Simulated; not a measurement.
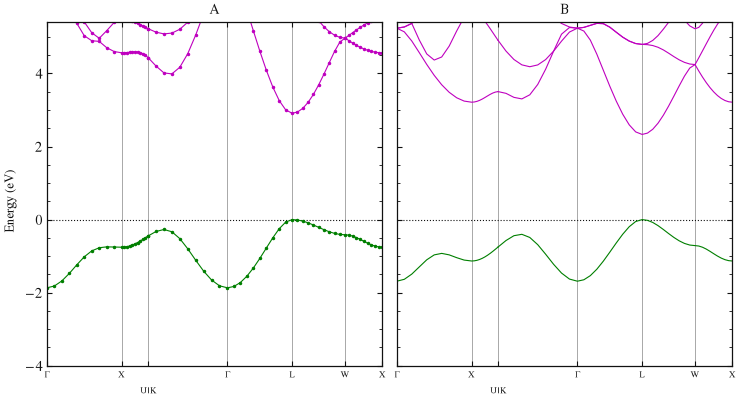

Band structures of two compounds with space group Fm-3m and 2 atoms in the cell that differ in one element, each in its own cell. Zero is the valence-band top, or the Fermi level for a metal. DFT, PBE, plane waves, PAW, no spin polarisation.

Which panel is which compound? They are RbH and CsH.

Answer. A is RbH; B is CsH. Gaps along the path: RbH 2.91 eV (direct), at 27.1 Å³ per atom; CsH 2.33 eV (direct), at 32.4 Å³ per atom. Going from Rb to the heavier Cs narrows the gap by 0.58 eV.

Run times: of two timed runs behind this (PBE band structure; inputs of 2 atoms), the shorter took 0.61 s of wall time and the longer 2.5 s, on 2 threads (processor not recorded). The program was a development build.
